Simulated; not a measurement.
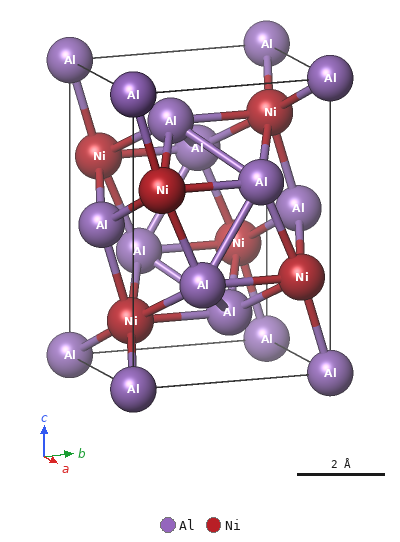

The input geometry (ball-and-stick view of the cell of the calculation, seen slightly off an axis). An atom can appear more than once, as a periodic image.

**Al3Ni2: geometry relaxation**

- system: Al3Ni2 (P-3m1, 10 atoms in the cell)
- method: DFT r2SCAN, scalar-relativistic, plane waves, PAW

The structure derives from a Materials Project entry. The run did not end well. It belongs to a series of runs on one base structure; here: 0 of 4 Ni sites taken by Mn, cell and atoms relaxed.

## Input file
```yaml
crystal:
  lattice:
    - [-2.0033606816, 3.4699224865, 0.0]
    - [0.0, 0.0, 4.8615270301]
    - [6.0100820449, 3.4699224865, 0.0]
  atoms:
    - { symbol: Al, position: [0.0, 0.0, 0.0] }
    - { symbol: Al, position: [0.5, 0.0, 0.5] }
    - { symbol: Al, position: [0.5, 0.6484376369, 0.1666666667] }
    - { symbol: Al, position: [0.0, 0.6484376369, 0.6666666667] }
    - { symbol: Al, position: [0.0, 0.3515623631, 0.3333333333] }
    - { symbol: Al, position: [0.5, 0.3515623631, 0.8333333333] }
    - { symbol: Ni, position: [0.5, 0.1462123368, 0.1666666667], spin: 2.0 }
    - { symbol: Ni, position: [0.0, 0.1462123368, 0.6666666667], spin: 2.0 }
    - { symbol: Ni, position: [0.0, 0.8537876632, 0.3333333333], spin: 2.0 }
    - { symbol: Ni, position: [0.5, 0.8537876632, 0.8333333333], spin: 2.0 }
basis:
  ecutwfc: 500
kpoints:
  mp_grid: { grid: [10, 8, 6] }
hamiltonian:
  xc: r2scan
scf:
  occupations: { method: gaussian, width: 0.1 }
output:
  forces: true
  stress: true
  eigenvalues: true
  populations: true
  write_density: true
  write_potential: true
  elf: true
  volumetric_format: npy
magnetization:
  spin_polarized: true
relax:
  adjacent_minimum: "off"
  f_tol: 0.015
  max_steps: 60
  cell: { stress_tol: 0.15 }
```

Run on 2 threads of Arm Neoverse V1, 24 GiB of memory available, shared host.

Run as:
```bash
dft run input.yaml --threads 2 --pin off --max-ram 5120MiB --backend cpu --events-out ev --progress --plain --runs-dir out
```

## What the program printed
```
Engine: dft, aarch64-unknown-linux-gnu
Pseudopotentials: kind: paw
Pseudopotential: Al, paw, valence charge 3, recommended cutoff 500 eV (meta_gga), Al.paw
Pseudopotential: Ni, paw, valence charge 18, recommended cutoff 500 eV (meta_gga), Ni.paw
Functional definition: r2SCAN
  parameter k0 = 0.174
  parameter k1 = 0.065
  parameter a1 = 4.9479
  exchange = r2scan_x(k0 = k0, k1 = k1, a1 = a1)
  correlation = r2scan_c
Crystal: 10 atoms, lattice volume = 135.180 Å³
Basis set: ecut = 500 eV, 3459 PW (Γ), exchange–correlation on 120×144×216 points (64 copies of the dense FFT grid, shifted against one another)
Bands: 59, of which v1, the nominal top of the filled ones, is band 45 counted from 1 (44 counted from 0)
Symmetry: 8 space group operations
Space group: P-3m1 (ITA 164), of the structure as read, at distance tolerance 5.1e-5 Å
Magnetic group: BNS 164.85 (UNI 1315), of the structure as read, at distance tolerance 5.1e-5 Å
k-points: 156 of 480
Non-local potential: Al, projectors of the file, l = 0: 2, l = 1: 2, l = 2: 1
Non-local potential: Ni, projectors of the file, l = 0: 3, l = 1: 2, l = 2: 3, l = 3: 1
PAW form: soft (Blöchl's): semilocal exchange-correlation on the pseudo side does not see the compensation charge
PAW frozen core: Al, regenerated for the run's functional (the file was generated under x = pbe(κ = 0.804, μ = 0.2195149727645171), c = pbe(β = 0.06672455060314922))
PAW frozen core: Ni, regenerated for the run's functional (the file was generated under x = pbe(κ = 0.804, μ = 0.2195149727645171), c = pbe(β = 0.06672455060314922))
PAW one-centre angular grid: Al, 302 points (default); XC on 160 Gauss nodes
PAW one-centre angular grid: Ni, 590 points (default); XC on 160 Gauss nodes
Initial density: superposition of atomic densities (chi_scale 0.1, normalization cell)
Starting moments: Σ|m| = 8 μB on 4 of 10 sites
Initial wavefunctions: pseudopotential atomic-orbital guess
Functional: x = r2scan, c = r2scan; τ floored in thin density (d = 2e-4 eV/Å³)
SCF iter   1: F=—  HF=-26618.106257 eV  |F-HF|=—  |Δ(HF+E_count)|=         —  Δρ=8.05e-2 (↑8.05e-2 ↓6.03e-2)  dr2=2.87e0  dr2_τ=9.59e-2  dr2_m=5.65e0  M=2.819 μB ∫|m|=5.229 μB  β_m=0.46  ethr=3.10e-3  ⟨swp⟩=9.3  Hψ=86559  notcnv=0  defer=33
Mixer restart at iter 1: flushing history
preconditioner: auto → Kerker (q_TF=auto, 2.549 Å⁻¹)  [metal: Δε(μ)=0.001 eV  Ē_g=8.007 eV  σ=0.100 eV  W_gap=0.00  n_scr=36 (ndim 8)  ℏωp=24.3 eV  f_vac=0.000  D(μ)=6.29/eV (n_scr^D=52)]
spin=Collinear: Kerker preconditioning applied to the charge; magnetization (m = ρ↑ − ρ↓) channel mixes plain (no charge-response kernel on spin).
SCF iter   2: F=—  HF=-26620.386248 eV  |F-HF|=—  |Δ(HF+E_count)|=    2.28e0  Δρ=7.04e-2 (↑4.17e-2 ↓7.04e-2)  dr2=3.82e0  dr2_τ=1.87e-2  dr2_m=3.61e0  M=2.066 μB ∫|m|=4.374 μB  β_m=0.47  ethr=3.10e-3  ⟨swp⟩=2.0  Hψ=23496  notcnv=0  defer=1924  κ⁻¹=1.0e0(r=1)
SCF iter   3: F=—  HF=-26622.900905 eV  |F-HF|=—  |Δ(HF+E_count)|=    2.51e0  Δρ=6.00e-2 (↑3.30e-2 ↓6.00e-2)  dr2=3.56e0  dr2_τ=1.07e-2  dr2_m=2.45e0  M=1.751 μB ∫|m|=3.982 μB  β_m=0.30  ethr=3.10e-3  ⟨swp⟩=2.0  Hψ=20702  notcnv=0  defer=1925  κ⁻¹=4.1e-2(r=2)
SCF iter   4: F=—  HF=-26629.347518 eV  |F-HF|=—  |Δ(HF+E_count)|=    6.45e0  Δρ=1.54e-2 (↑1.54e-2 ↓9.84e-3)  dr2=8.62e-1  dr2_τ=9.45e-4  dr2_m=8.39e-2  M=0.256 μB ∫|m|=1.881 μB  β_m=0.41  ethr=3.10e-3  ⟨swp⟩=3.1  Hψ=34310  notcnv=0  defer=2000  κ⁻¹=1.7e-3(r=3)
SCF iter   5: F=—  HF=-26629.494433 eV  |F-HF|=—  |Δ(HF+E_count)|=   1.47e-1  Δρ=1.09e-2 (↑1.09e-2 ↓8.02e-3)  dr2=5.47e-1  dr2_τ=1.15e-3  dr2_m=4.00e-2  M=-0.105 μB ∫|m|=0.636 μB  β_m=0.30  ethr=9.57e-4  ⟨swp⟩=3.0  Hψ=34297  notcnv=0  defer=2026  κ⁻¹=1.2e-3(r=4)
SCF iter   6: F=—  HF=-26629.663766 eV  |F-HF|=—  |Δ(HF+E_count)|=   1.69e-1  Δρ=1.10e-2 (↑1.10e-2 ↓3.02e-3)  dr2=1.77e-1  dr2_τ=5.34e-4  dr2_m=2.26e-2  M=-0.105 μB ∫|m|=0.194 μB  β_m=0.46  ethr=6.08e-4  ⟨swp⟩=2.5  Hψ=35118  notcnv=0  defer=2026  κ⁻¹=3.2e-4(r=5)
SCF iter   7: F=—  HF=-26629.764424 eV  |F-HF|=—  |Δ(HF+E_count)|=         —  Δρ=1.28e-2 (↑5.79e-3 ↓1.28e-2)  dr2=3.26e-1  dr2_τ=2.63e-4  dr2_m=1.90e-2  M=-0.033 μB ∫|m|=0.087 μB  β_m=0.33  ethr=1.97e-4  ⟨swp⟩=1.7  Hψ=21947  notcnv=0  defer=1987
Mixer restart at iter 7: flushing history
SCF iter   8: F=—  HF=-26629.928641 eV  |F-HF|=—  |Δ(HF+E_count)|=   1.64e-1  Δρ=7.06e-3 (↑2.39e-3 ↓7.06e-3)  dr2=1.06e-1  dr2_τ=4.67e-4  dr2_m=9.48e-3  M=-0.023 μB ∫|m|=0.071 μB  β_m=0.33  ethr=1.97e-4  ⟨swp⟩=2.0  Hψ=26354  notcnv=0  defer=1993  κ⁻¹=1.0e0(r=1)
SCF iter   9: F=—  HF=-26630.038618 eV  |F-HF|=—  |Δ(HF+E_count)|=   1.10e-1  Δρ=3.89e-3 (↑2.34e-3 ↓3.89e-3)  dr2=6.09e-2  dr2_τ=2.11e-5  dr2_m=1.07e-3  M=-0.009 μB ∫|m|=0.042 μB  β_m=0.33  ethr=1.17e-4  ⟨swp⟩=2.4  Hψ=26949  notcnv=0  defer=1992  κ⁻¹=5.1e-2(r=2)
SCF iter  10: F=—  HF=-26630.052316 eV  |F-HF|=—  |Δ(HF+E_count)|=   1.37e-2  Δρ=1.31e-3 (↑1.31e-3 ↓1.22e-3)  dr2=1.26e-2  dr2_τ=1.31e-5  dr2_m=1.79e-4  M=0.003 μB ∫|m|=0.021 μB  β_m=0.70  ethr=6.77e-5  ⟨swp⟩=2.0  Hψ=28004  notcnv=0  defer=1987  κ⁻¹=3.2e-3(r=3)
SCF iter  11: F=—  HF=-26630.051351 eV  |F-HF|=—  |Δ(HF+E_count)|=   9.65e-4  Δρ=1.84e-3 (↑1.68e-3 ↓1.84e-3)  dr2=1.22e-2  dr2_τ=1.10e-5  dr2_m=1.00e-5  M=0.002 μB ∫|m|=0.006 μB  β_m=0.30  ethr=1.40e-5  ⟨swp⟩=2.0  Hψ=30330  notcnv=0  defer=1987  κ⁻¹=1.2e-4(r=4)
SCF iter  12: F=—  HF=-26630.052664 eV  |F-HF|=—  |Δ(HF+E_count)|=   1.31e-3  Δρ=1.32e-3 (↑1.25e-3 ↓1.32e-3)  dr2=6.49e-3  dr2_τ=6.03e-6  dr2_m=1.87e-6  M=0.001 μB ∫|m|=0.004 μB  β_m=0.32  ethr=1.35e-5  ⟨swp⟩=1.0  Hψ=18435  notcnv=0  defer=1987  κ⁻¹=2.8e-5(r=5)
SCF iter  13: F=—  HF=-26630.053121 eV  |F-HF|=—  |Δ(HF+E_count)|=   4.57e-4  Δρ=2.01e-4 (↑9.06e-5 ↓2.01e-4)  dr2=9.74e-5  dr2_τ=3.69e-7  dr2_m=8.89e-6  M=0.001 μB ∫|m|=0.006 μB  β_m=0.46  ethr=7.22e-6  ⟨swp⟩=2.0  Hψ=23818  notcnv=0  defer=1987  κ⁻¹=1.8e-6(r=6)
SCF iter  14: F=—  HF=-26630.053148 eV  |F-HF|=—  |Δ(HF+E_count)|=   2.67e-5  Δρ=1.57e-4 (↑1.57e-4 ↓5.27e-5)  dr2=2.45e-5  dr2_τ=5.81e-7  dr2_m=4.39e-6  M=0.001 μB ∫|m|=0.002 μB  β_m=0.66  ethr=1.08e-7  ⟨swp⟩=2.0  Hψ=29093  notcnv=0  defer=1987  κ⁻¹=7.2e-7(r=7)
SCF iter  15: F=—  HF=-26630.053096 eV  |F-HF|=—  |Δ(HF+E_count)|=   5.19e-5  Δρ=8.91e-5 (↑6.34e-5 ↓8.91e-5)  dr2=2.39e-5  dr2_τ=2.65e-8  dr2_m=2.71e-7  M=0.000 μB ∫|m|=0.001 μB  β_m=0.30  ethr=2.72e-8  ⟨swp⟩=2.0  Hψ=30719  notcnv=0  defer=1987  κ⁻¹=4.6e-7(r=8)
SCF iter  16: F=—  HF=-26630.053116 eV  |F-HF|=—  |Δ(HF+E_count)|=   1.94e-5  Δρ=9.17e-5 (↑9.05e-5 ↓9.17e-5)  dr2=3.04e-5  dr2_τ=2.31e-8  dr2_m=2.68e-8  M=0.000 μB ∫|m|=0.001 μB  β_m=0.42  ethr=2.65e-8  ⟨swp⟩=1.0  Hψ=18408  notcnv=0  defer=1987  κ⁻¹=2.3e-7(r=8)
SCF iter  17: F=—  HF=-26630.053149 eV  |F-HF|=—  |Δ(HF+E_count)|=   3.30e-5  Δρ=4.09e-5 (↑4.09e-5 ↓3.86e-5)  dr2=5.26e-6  dr2_τ=8.52e-9  dr2_m=8.69e-9  M=-0.000 μB ∫|m|=0.000 μB  β_m=0.45  ethr=2.65e-8  ⟨swp⟩=2.0  Hψ=26857  notcnv=0  defer=1987  κ⁻¹=4.4e-8(r=8)
SCF iter  18: F=—  HF=-26630.053147 eV  |F-HF|=—  |Δ(HF+E_count)|=   1.22e-6  Δρ=1.43e-5 (↑1.43e-5 ↓9.92e-6)  dr2=3.50e-7  dr2_τ=2.34e-9  dr2_m=9.81e-9  M=-0.000 μB ∫|m|=0.000 μB  β_m=0.31  ethr=5.84e-9  ⟨swp⟩=2.1  Hψ=25461  notcnv=0  defer=1987  κ⁻¹=5.4e-8(r=8)
SCF iter  19: F=—  HF=-26630.053148 eV  |F-HF|=—  |Δ(HF+E_count)|=   8.48e-7  Δρ=1.00e-5 (↑1.00e-5 ↓9.63e-6)  dr2=3.38e-7  dr2_τ=3.31e-10  dr2_m=7.94e-10  M=0.000 μB ∫|m|=0.000 μB  β_m=0.34  ethr=3.89e-10  ⟨swp⟩=2.1  Hψ=32525  notcnv=0  defer=1987  κ⁻¹=3.2e-7(r=8)
SCF iter  20: F=—  HF=-26630.053148 eV  |F-HF|=—  |Δ(HF+E_count)|=   1.94e-7  Δρ=2.54e-6 (↑2.25e-6 ↓2.54e-6)  dr2=1.47e-8  dr2_τ=5.17e-11  dr2_m=6.34e-10  M=0.000 μB ∫|m|=0.000 μB  β_m=0.48  ethr=3.76e-10  ⟨swp⟩=2.2  Hψ=26093  notcnv=0  defer=1987  κ⁻¹=4.1e-8(r=8)
SCF iter  21: F=—  HF=-26630.053148 eV  |F-HF|=—  |Δ(HF+E_count)|=   8.61e-8  Δρ=1.40e-6 (↑1.08e-6 ↓1.40e-6)  dr2=6.09e-9  dr2_τ=2.82e-11  dr2_m=6.92e-11  M=0.000 μB ∫|m|=0.000 μB  β_m=0.36  ethr=1.63e-11  ⟨swp⟩=2.0  Hψ=31994  notcnv=0  defer=1987  κ⁻¹=2.4e-6(r=8)
SCF iter  22: F=-26630.053148 eV  HF=-26630.053148 eV  |F-HF|=1.66e-9  |Δ(HF+E_count)|=  5.31e-10  Δρ=3.92e-7 (↑3.92e-7 ↓3.83e-7)  dr2=7.96e-10  dr2_τ=6.23e-12  dr2_m=3.90e-11  M=0.000 μB ∫|m|=0.000 μB  ethr=6.77e-12  ⟨swp⟩=13.9  Hψ=128759  notcnv=0
WARN: the starting moments were not kept: the SCF closed with an absolute magnetisation of 9.2e-6 μB, where they sum to 8 μB in size (4 sites). That is at most 0.1 of that sum. Measured as dr2_m measures the in/out step, that magnetisation stands 6.3e-12 eV from none, at or under the dr2_threshold of 1.0e-7 eV: it is no larger than a step whose dr2_m would equal this threshold. The system may hold no moment; this SCF shows only that its start led to no more than that. To try another start: raise the starting moments (crystal.atoms[].spin, magnetization.per_species, magnetization.initial_magnetization, or on a non-collinear deck that types none of these the spinor_matrix: blocks that start its atoms; where the total moment is fixed, keep their sum and leave initial_magnetization as it is; typed ones take the place of any that the run laid by itself, positive ones on a crystal's lanthanoids without a Hubbard term where scf.initial_density.shell_occupations: [] is typed) or, if the notice of its spin-set hold's release reads "site moments contracting" or "site moments show no strong build", lengthen the hold (scf.mixing.spin_hold: { on: { confirm: 4 } }). Each may lead to a state that holds a moment. A second SCF, from the converged charge density, with the starting moments and any scf.initial_density.shell_occupations laid on it anew, would have followed, and was not run: the deck does not ask for one (magnetization.retry_lost_moments is false, the default). To let it run, set magnetization.retry_lost_moments: true and run the deck again, where that key's refused combinations let it; where memory then withholds it, that run's warning says so.
SCF 1 converged in 22 iterations: F = -26630.053148 eV  dr2 = 7.96e-10
  greatest PAW one-centre occupation: 1.001 electrons in one spin orbital (limit 2), on the Ni atom at site 9 (counted from 0), in its partial waves of l = 1
relax step   1: F+E_penalty+E_count = -26630.05314812 eV  Δ(F+E_penalty+E_count) = +0.000e0 eV  max|allowed force component| = 8.537e-3 eV/Å  Δτ_max = 0.0000 Å  P = +0.009 GPa  Ω = 135.180 Å³  (22 SCF iters, dr2 threshold 1.00e-7 eV, accepted)
Initial density: handed on by an earlier stage of this run
Starting moments: Σ|m| = 8 μB on 4 of 10 sites; this step starts from the density that it was given
Initial wavefunctions: pseudopotential atomic-orbital guess (no wavefunctions were taken with the density)
iter 1 solved again at ethr=1.74e-7 eV; its pass at ethr=3.10e-3 eV (dr2=1.57e-4 eV) is discarded
SCF iter   1: F=—  HF=-26630.053038 eV  |F-HF|=—  |Δ(HF+E_count)|=         —  Δρ=2.71e-4 (↑2.71e-4 ↓2.71e-4)  dr2=2.41e-4  dr2_τ=1.75e-7  dr2_m=3.93e-11  M=0.000 μB ∫|m|=0.000 μB  β_m=0.35  ethr=1.74e-7  ⟨swp⟩=3.4  Hψ=139224  notcnv=0
preconditioner: auto → Kerker (q_TF=auto, 2.031 Å⁻¹)  [metal: Δε(μ)=0.016 eV  Ē_g=7.847 eV  σ=0.100 eV  W_gap=0.09  n_scr=16 (ndim 8)  ℏωp=24.3 eV  f_vac=0.000  D(μ)=2.12/eV (n_scr^D=10)]
spin=Collinear: Kerker preconditioning applied to the charge; magnetization (m = ρ↑ − ρ↓) channel mixes plain (no charge-response kernel on spin).
SCF iter   2: F=—  HF=-26630.053208 eV  |F-HF|=—  |Δ(HF+E_count)|=   1.70e-4  Δρ=2.58e-4 (↑2.57e-4 ↓2.58e-4)  dr2=2.09e-4  dr2_τ=7.23e-7  dr2_m=1.84e-11  M=0.000 μB ∫|m|=0.000 μB  β_m=0.35  ethr=1.74e-7  ⟨swp⟩=2.0  Hψ=27166  notcnv=0  κ⁻¹=1.0e0(r=1)
SCF iter   3: F=—  HF=-26630.053164 eV  |F-HF|=—  |Δ(HF+E_count)|=   4.45e-5  Δρ=1.30e-4 (↑1.30e-4 ↓1.30e-4)  dr2=5.58e-5  dr2_τ=3.82e-8  dr2_m=1.29e-11  M=0.000 μB ∫|m|=0.000 μB  β_m=0.35  ethr=1.74e-7  ⟨swp⟩=2.1  Hψ=22336  notcnv=0  κ⁻¹=5.4e-4(r=2)
SCF iter   4: F=—  HF=-26630.053154 eV  |F-HF|=—  |Δ(HF+E_count)|=   9.50e-6  Δρ=8.24e-5 (↑8.23e-5 ↓8.24e-5)  dr2=2.32e-5  dr2_τ=1.37e-8  dr2_m=9.28e-12  M=0.000 μB ∫|m|=0.000 μB  β_m=0.35  ethr=6.20e-8  ⟨swp⟩=1.0  Hψ=18408  notcnv=0  κ⁻¹=1.5e-5(r=3)
SCF iter   5: F=—  HF=-26630.053151 eV  |F-HF|=—  |Δ(HF+E_count)|=   3.37e-6  Δρ=5.71e-5 (↑5.70e-5 ↓5.71e-5)  dr2=1.14e-5  dr2_τ=6.55e-9  dr2_m=5.97e-12  M=0.000 μB ∫|m|=0.000 μB  β_m=0.32  ethr=2.58e-8  ⟨swp⟩=1.0  Hψ=18408  notcnv=0  κ⁻¹=1.2e-6(r=4)
SCF iter   6: F=—  HF=-26630.053148 eV  |F-HF|=—  |Δ(HF+E_count)|=   2.60e-6  Δρ=2.33e-5 (↑2.33e-5 ↓2.33e-5)  dr2=1.79e-6  dr2_τ=1.39e-9  dr2_m=1.38e-12  M=0.000 μB ∫|m|=0.000 μB  β_m=0.33  ethr=1.26e-8  ⟨swp⟩=1.0  Hψ=18408  notcnv=0  κ⁻¹=7.2e-8(r=5)
SCF iter   7: F=—  HF=-26630.053148 eV  |F-HF|=—  |Δ(HF+E_count)|=   2.63e-7  Δρ=1.58e-5 (↑1.58e-5 ↓1.58e-5)  dr2=8.18e-7  dr2_τ=6.43e-10  dr2_m=1.08e-12  M=0.000 μB ∫|m|=0.000 μB  β_m=0.34  ethr=1.99e-9  ⟨swp⟩=1.0  Hψ=18413  notcnv=0  κ⁻¹=3.2e-8(r=6)
SCF iter   8: F=—  HF=-26630.053148 eV  |F-HF|=—  |Δ(HF+E_count)|=   6.03e-8  Δρ=1.55e-5 (↑1.55e-5 ↓1.55e-5)  dr2=7.87e-7  dr2_τ=5.96e-10  dr2_m=1.04e-12  M=0.000 μB ∫|m|=0.000 μB  β_m=0.63  ethr=9.09e-10  ⟨swp⟩=1.0  Hψ=18421  notcnv=0  κ⁻¹=3.3e-4(r=5)
SCF iter   9: F=—  HF=-26630.053148 eV  |F-HF|=—  |Δ(HF+E_count)|=   3.89e-7  Δρ=2.59e-5 (↑2.59e-5 ↓2.59e-5)  dr2=2.43e-6  dr2_τ=1.52e-9  dr2_m=6.00e-12  M=-0.000 μB ∫|m|=0.000 μB  β_m=0.36  ethr=8.74e-10  ⟨swp⟩=2.0  Hψ=31835  notcnv=0
Mixer restart at iter 9: flushing history
SCF iter  10: F=—  HF=-26630.053148 eV  |F-HF|=—  |Δ(HF+E_count)|=   3.44e-7  Δρ=2.76e-6 (↑2.76e-6 ↓2.74e-6)  dr2=7.31e-8  dr2_τ=3.27e-9  dr2_m=2.98e-12  M=-0.000 μB ∫|m|=0.000 μB  β_m=0.36  ethr=8.74e-10  ⟨swp⟩=2.0  Hψ=31115  notcnv=0  κ⁻¹=1.0e0(r=1)
SCF iter  11: F=—  HF=-26630.053148 eV  |F-HF|=—  |Δ(HF+E_count)|=   1.33e-8  Δρ=2.55e-6 (↑2.55e-6 ↓2.55e-6)  dr2=5.71e-8  dr2_τ=2.39e-11  dr2_m=1.28e-12  M=-0.000 μB ∫|m|=0.000 μB  β_m=0.30  ethr=8.12e-11  ⟨swp⟩=1.0  Hψ=18409  notcnv=0  κ⁻¹=1.8e-3(r=2)
SCF iter  12: F=—  HF=-26630.053148 eV  |F-HF|=—  |Δ(HF+E_count)|=   2.29e-8  Δρ=1.09e-6 (↑1.09e-6 ↓1.09e-6)  dr2=4.61e-9  dr2_τ=1.13e-11  dr2_m=6.96e-14  M=0.000 μB ∫|m|=0.000 μB  β_m=0.39  ethr=6.34e-11  ⟨swp⟩=2.0  Hψ=26839  notcnv=0  κ⁻¹=1.1e-3(r=3)
SCF iter  13: F=—  HF=-26630.053148 eV  |F-HF|=—  |Δ(HF+E_count)|=   2.74e-9  Δρ=1.00e-6 (↑1.00e-6 ↓1.00e-6)  dr2=3.51e-9  dr2_τ=3.58e-12  dr2_m=3.57e-13  M=0.000 μB ∫|m|=0.000 μB  β_m=0.30  ethr=5.12e-12  ⟨swp⟩=2.0  Hψ=32242  notcnv=0  κ⁻¹=8.4e-6(r=4)
SCF iter  14: F=—  HF=-26630.053148 eV  |F-HF|=—  |Δ(HF+E_count)|=  2.76e-10  Δρ=9.09e-8 (↑8.98e-8 ↓9.09e-8)  dr2=4.26e-11  dr2_τ=1.77e-13  dr2_m=4.19e-14  M=-0.000 μB ∫|m|=0.000 μB  β_m=0.40  ethr=3.90e-12  ⟨swp⟩=2.0  Hψ=27213  notcnv=0  κ⁻¹=3.3e-6(r=5)
SCF iter  15: F=—  HF=-26630.053148 eV  |F-HF|=—  |Δ(HF+E_count)|=  1.38e-10  Δρ=3.76e-7 (↑3.70e-7 ↓3.76e-7)  dr2=4.25e-10  dr2_τ=3.98e-13  dr2_m=1.45e-13  M=-0.000 μB ∫|m|=0.000 μB  β_m=0.31  ethr=1.00e-12  ⟨swp⟩=2.1  Hψ=25114  notcnv=0  κ⁻¹=2.9e-7(r=6)
```

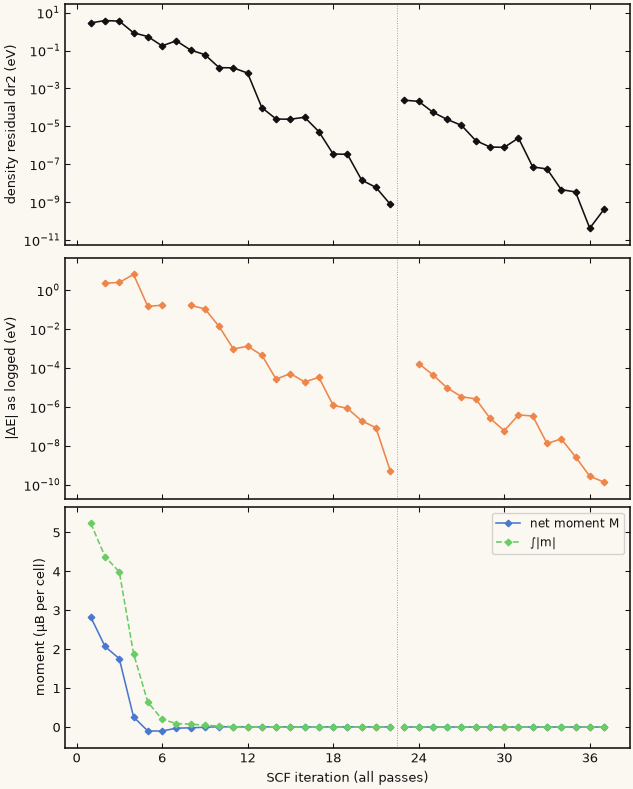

Convergence of the self-consistent field: density residual dr2, size of the energy change and magnetic moment against the SCF iteration. Dotted lines part the SCF passes that the log prints in full. The net moment goes from 2.8 to 0.0 μB per cell, and ∫|m| falls to zero.

## Outcome

| quantity | value |
| --- | --- |
| outcome | stopped at the time limit |
| space group (tolerance 0.01 Å) | P-3m1 (164) |
| wall time | 12 min (CPU time 23 min) |
| peak memory | 2.1 GiB |

## What went wrong

The run was cut off by its time limit, so the output is incomplete. The electronic state found may not be the lowest one. The program warns: starting moments were lost or changed.
